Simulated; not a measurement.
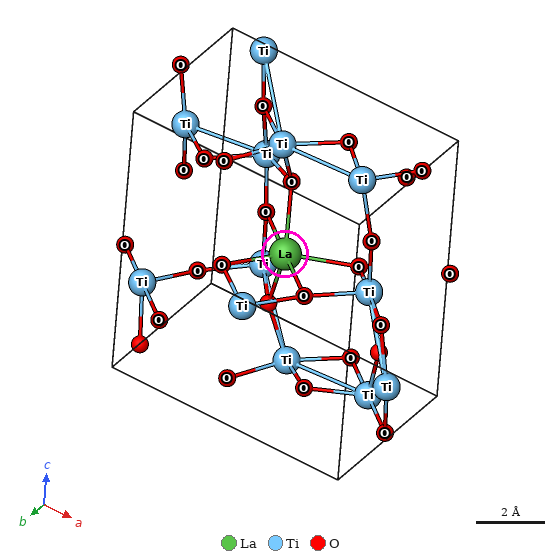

This ball-and-stick model is shown from a general direction. Atoms at the boundary of the supercell (the box) are drawn once for each face, edge or corner they touch. The host is TiO2, in a cell of 30 sites, and the cell is neutral. A ring marks the defect's site.

> Which defect is modelled here, and what are its neighbours?

Lanthanum on a titanium site (a substitutional impurity). It is bonded to six O at about 2.2 to 2.3 Å.

The atoms were relaxed in the host's cell with DFT PBEsol, scalar-relativistic, plane waves, PAW.

Timing: the PBEsol relaxation behind this (30 atoms in its input) took 1.9 min (wall time) on 8 threads of Arm Neoverse V1, with a peak memory of 1.7 GiB. The machine was shared with other jobs. The program was a development build.
